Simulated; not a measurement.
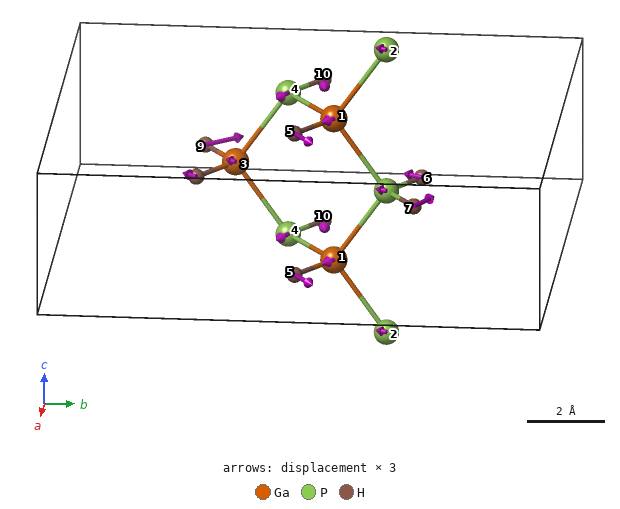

This is a relaxation of a wire of composition GaPH3. The starting structure is drawn; purple arrows show the displacements (the part carried along by the change of the cell is left out), magnified 3 times.

A ball-and-stick model of the cell of the calculation, with the vacuum cut short, seen from a free direction.

Case: wire along [1 1 0], 4 atoms a period, capped with H.

These are results of DFT PBE, scalar-relativistic, plane waves, PAW, not measurements.

Input file:
```yaml
crystal:
  lattice:
    - [13.5, 0.0, 0.0]
    - [0.0, 15.2, 0.0]
    - [0.0, 0.0, 3.8926748904]
  atoms:
    - { symbol: Ga, position: [0.572086572, 0.5481207548, 0.0] }
    - { symbol: P, position: [0.572086572, 0.6386647289, 0.5] }
    - { symbol: Ga, position: [0.427913428, 0.3670328067, 0.5] }
    - { symbol: P, position: [0.427913428, 0.4575767807, 0.0] }
    - { symbol: H, position: [0.6670421003, 0.4884865494, 0.0] }
    - { symbol: H, position: [0.486203228, 0.6926013988, 0.5] }
    - { symbol: H, position: [0.6579699161, 0.6926013988, 0.5] }
    - { symbol: H, position: [0.5228689563, 0.3073986012, 0.5] }
    - { symbol: H, position: [0.3329578997, 0.3073986012, 0.5] }
    - { symbol: H, position: [0.3420300839, 0.5115134506, 0.0] }
basis:
  ecutwfc: 420
kpoints:
  mp_grid: { grid: [1, 1, 9] }
hamiltonian:
  xc: pbe
scf:
  occupations: { method: gaussian, width: 0.05 }
output:
  forces: true
  stress: true
  eigenvalues: true
  populations: true
  write_density: true
  write_potential: true
  elf: true
  volumetric_format: npy
relax:
  adjacent_minimum: "off"
  f_tol: 0.02
  max_steps: 45
  cell: { fix: [a, b, alpha, beta, gamma], stress_tol: 0.03 }
```

Launched with:
```bash
dft run input.yaml --threads 4 --pin off --max-ram 11264MiB --backend cpu --events-out ev --progress --plain --runs-dir out
```

> Atoms of which element are displaced furthest, and by how much?

Hydrogen: up to 0.41 Å, against 0.20 Å for phosphorus.

> Describe the change and its energy.

The atom that moves furthest relative to the structure's centre is H9 (0.41 Å). Largest moves by element: H 0.41 Å, P 0.20 Å, Ga 0.15 Å. Along the periodic axis the drawn cell goes c 3.893 → 3.965 Å (+1.9 %). Near-neighbour distances that change, for instance: Ga1–P4 2.384 → 2.330 Å, Ga3–P4 2.384 → 2.428 Å, Ga1–P2 2.384 → 2.415 Å, Ga1–H5 1.570 → 1.557 Å. Bond angles that change, for instance: H8–Ga3–H9 109.5° → 124.4°, P4–Ga1–H5 109.5° → 120.4°, H6–P2–H7 109.5° → 98.9°. Over 9 accepted moves (10 points after the start) the energy falls by 0.201 eV per cell of the calculation. The largest force component goes from 0.69 to 0.016 eV/Å. The SCF was repeated once at an unchanged geometry on a basis and grid sized afresh for the cell, which shifted the energy by 1.9 meV per cell of the calculation at most. Cost: 49 s on 4 threads of Arm Neoverse V2, on a shared host, peak memory 1.1 GiB.
